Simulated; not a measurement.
TiSi: several calculations on one system

### Relaxation

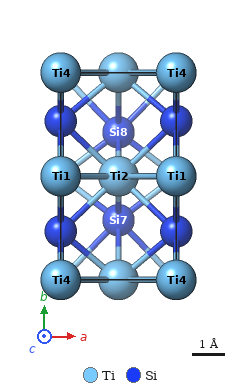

Starting structure of crystalline TiSi (set up in Pmm2) (coarse preliminary run). Style: ball-and-stick. Shown: the cell of the calculation, along the c axis.

These are results of DFT PBE, scalar-relativistic, plane waves, PAW, not measurements.

Input file:
```yaml
crystal:
  lattice:
    - [3.618, 0.0, 0.0]
    - [0.0, 6.492, 0.0]
    - [0.0, 0.0, 4.973]
  atoms:
    - { symbol: Ti, position: [0.0, 0.5, 0.0] }
    - { symbol: Ti, position: [0.5, 0.5, 0.5] }
    - { symbol: Ti, position: [0.5, 0.0, 0.5] }
    - { symbol: Ti, position: [0.0, 0.0, 0.0] }
    - { symbol: Si, position: [0.0, 0.766, 0.625] }
    - { symbol: Si, position: [0.0, 0.234, 0.625] }
    - { symbol: Si, position: [0.5, 0.288, 0.078] }
    - { symbol: Si, position: [0.5, 0.712, 0.078] }
basis:
  ecutwfc: 420
kpoints:
  mp_grid: { grid: [6, 4, 4] }
hamiltonian:
  xc: pbe
scf:
  occupations: { method: gaussian, width: 0.1 }
output:
  forces: true
  stress: true
  eigenvalues: true
relax:
  adjacent_minimum: "off"
  f_tol: 0.05
  max_steps: 80
  cell: { stress_tol: 0.5 }
```

Command:
```bash
dft run input.yaml --threads 2 --pin off --max-ram 5120MiB --backend cpu --events-out ev --progress --plain --runs-dir out
```

> Predict the outcome.

The largest moves relative to the cell, 0.33 Å, are those of Si5 and Si6. Si6 goes roughly along [0 1 −3]. By element the largest moves are Si 0.33 Å, Ti 0.21 Å. Cell: a 3.618 → 3.712 Å (+2.6 %), b 6.492 → 7.639 Å (+17.7 %), c 4.973 → 4.103 Å (−17.5 %). Volume −0.4 %. Among the contacts that change: Si7–Si8 2.753 → 3.819 Å, Si5–Si6 3.038 → 3.819 Å, Ti1–Si5 3.556 → 2.803 Å, Ti4–Si5 3.460 → 2.803 Å. Bond angles that change, for instance: Ti2–Si6–Ti3 151.1° → 180.0°, Ti3–Si6–Ti4 78.7° → 60.8°, Ti1–Si6–Ti2 73.8° → 60.7°. The space group (tolerance 0.01 Å) goes from Pmm2 (No. 25) to Cmmm (No. 65). The energy falls by 423 meV per atom in 8 accepted moves (11 points after the start). The largest force component goes from 3.4 to 0.0023 eV/Å. The pressure goes from 17.51 to 0.07 GPa. The line search rejected the trial step at point 5 of the run, counted from 0. At 2 points the geometry stayed and the basis and grid were re-selected for the new cell (energy shift of 3.9 meV per atom at most each time).

The end point in the same view:

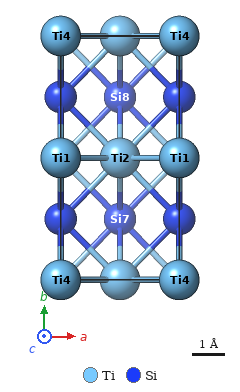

### Relaxation

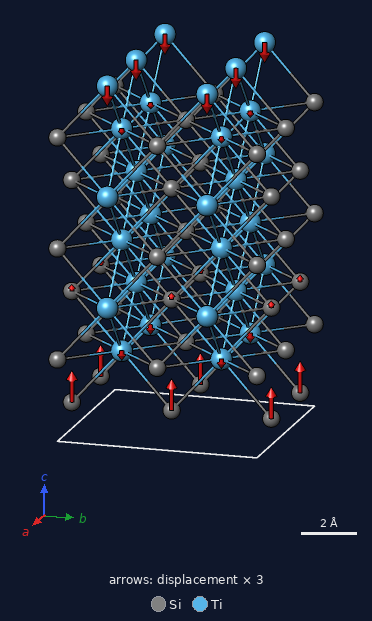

A relaxation of a slab of composition TiSi (cut from the Cmmm phase). The starting structure is drawn; red arrows show the displacements, magnified 3 times.

The picture is a ball-and-stick view of the 2 × 1 repeat of the cell, outlined in the plane, without the vacuum (origin shifted), seen slightly off an axis.

Case: (0 0 1) slab, atoms relaxed. The slab is the (0 0 1) face of TiSi.

Method: DFT PBE, scalar-relativistic, plane waves, PAW.

Input file:
```yaml
crystal:
  lattice:
    - [3.6296694886, 0.0, 0.0]
    - [0.0, 7.6277289332, 0.0]
    - [0.0, 0.0, 27.6711557197]
  atoms:
    - { symbol: Si, position: [0.0, 0.250001488, 0.2710403597] }
    - { symbol: Si, position: [0.0, 0.749998512, 0.2710403597] }
    - { symbol: Ti, position: [0.0, 0.5, 0.3473600861] }
    - { symbol: Ti, position: [0.0, 0.0, 0.3473601036] }
    - { symbol: Si, position: [0.5, 0.7499986309, 0.347360199] }
    - { symbol: Si, position: [0.5, 0.2500013691, 0.347360199] }
    - { symbol: Ti, position: [0.5, 0.5, 0.4236802597] }
    - { symbol: Ti, position: [0.5, 0.0, 0.4236799618] }
    - { symbol: Si, position: [0.0, 0.250001488, 0.42368005] }
    - { symbol: Si, position: [0.0, 0.749998512, 0.42368005] }
    - { symbol: Ti, position: [0.0, 0.5, 0.4999997764] }
    - { symbol: Ti, position: [0.0, 0.0, 0.499999794] }
    - { symbol: Si, position: [0.5, 0.7499986309, 0.4999998893] }
    - { symbol: Si, position: [0.5, 0.2500013691, 0.4999998893] }
    - { symbol: Ti, position: [0.5, 0.5, 0.57631995] }
    - { symbol: Ti, position: [0.5, 0.0, 0.5763196521] }
    - { symbol: Si, position: [0.0, 0.250001488, 0.5763197403] }
    - { symbol: Si, position: [0.0, 0.749998512, 0.5763197403] }
    - { symbol: Ti, position: [0.0, 0.5, 0.6526394667] }
    - { symbol: Ti, position: [0.0, 0.0, 0.6526394843] }
    - { symbol: Si, position: [0.5, 0.7499986309, 0.6526395797] }
    - { symbol: Si, position: [0.5, 0.2500013691, 0.6526395797] }
    - { symbol: Ti, position: [0.5, 0.5, 0.7289596403] }
    - { symbol: Ti, position: [0.5, 0.0, 0.7289593425] }
basis:
  ecutwfc: 420
kpoints:
  mp_grid: { grid: [10, 5, 1] }
hamiltonian:
  xc: pbe
scf:
  occupations: { method: gaussian, width: 0.1 }
output:
  forces: true
  eigenvalues: true
  write_density: true
  write_potential: true
  elf: true
  volumetric_format: npy
relax:
  adjacent_minimum: "off"
  f_tol: 0.02
  max_steps: 60
efield:
  axis: 3
  dipole_correction: true
  ramp_width: 0.04
```

Run as
```bash
dft run input.yaml --threads 2 --pin off --max-ram 5120MiB --backend cpu --events-out ev --progress --plain --runs-dir out
```

Q: Which element moves most?

A: Silicon: up to 0.41 Å, against 0.27 Å for titanium.

Q: Describe the change and its energy.

A: The largest moves relative to the layer's centre, 0.41 Å, are those of Si1 and Si2. Si1 goes along the normal (+c). Largest moves by element: Si 0.41 Å, Ti 0.27 Å. The cell stays as it was. Among the contacts that change: Si1–Ti3 2.845 → 2.470 Å, Si1–Si6 2.785 → 2.524 Å, Si21–Ti23 2.845 → 2.629 Å, Ti3–Si10 2.845 → 3.012 Å. Bond angles that change, for instance: Ti3–Si1–Ti4 84.2° → 101.1°, Si21–Ti24–Si22 84.2° → 93.0°, Ti3–Si6–Ti4 180.0° → 172.0°. After 5 accepted moves (6 points after the start) the energy has fallen by 1.694 eV per cell of the calculation. The largest force component goes from 1.9 to 0.0083 eV/Å. The line search rejected the trial step at point 3 of the run, counted from 0. Cost: 15 min on 2 threads of Arm Neoverse V2, with other jobs on the host, peak memory 2.1 GiB.

### A change

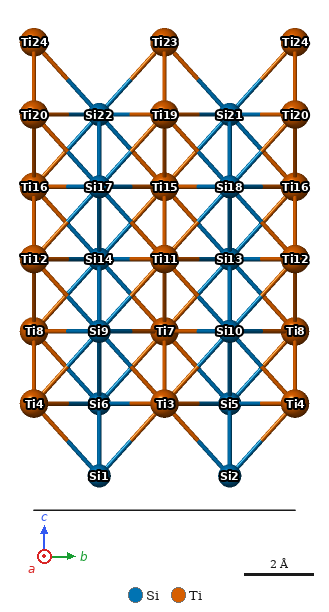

This is a (0 0 1) slab of TiSi as cut from the relaxed bulk. Style: ball-and-stick. Shown: the cell of the calculation, outlined in the plane, without the vacuum, along the a axis.

The calculation used DFT PBE, scalar-relativistic, plane waves, PAW. Settings: plane-wave cutoff 420 eV; occupations gaussian; smearing width 0.1 eV; no spin polarisation. The k-mesh is chosen for each cell (10×5×8, 10×5×1).

Now this is done to it. The atoms of the slab are relaxed at the bulk's in-plane cell.

Input

The input is the one shown above.

> What is the effect?

The surface energy (mean of the two faces) falls from 3.13 to 2.63 J/m². The top spacing, between the Ti2 and Ti2Si2 planes, goes from 2.11 to 1.87 Å (−11.5 %), the bottom one (Si2 to Ti2Si2) from 2.11 to 1.66 Å (−21.3 %). The lattice vectors keep their values. The largest moves relative to the layer's centre, 0.41 Å, are those of Si1 and Si2. Si2 goes along the normal (+c). By element the largest moves are Si 0.41 Å, Ti 0.27 Å. Among the bonded contacts that change: Si–Ti 2.845 → 2.470 to 3.012 Å, Si–Si 2.785 → 2.524 to 2.825 Å, Ti–Ti 2.785 → 2.650 to 2.839 Å, Si–Ti 2.632 → 2.633 to 2.639 Å.

The changed structure in the same view:

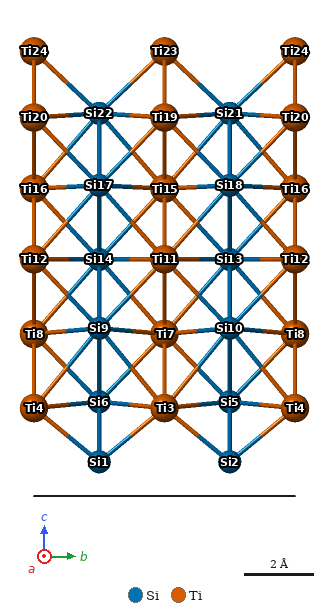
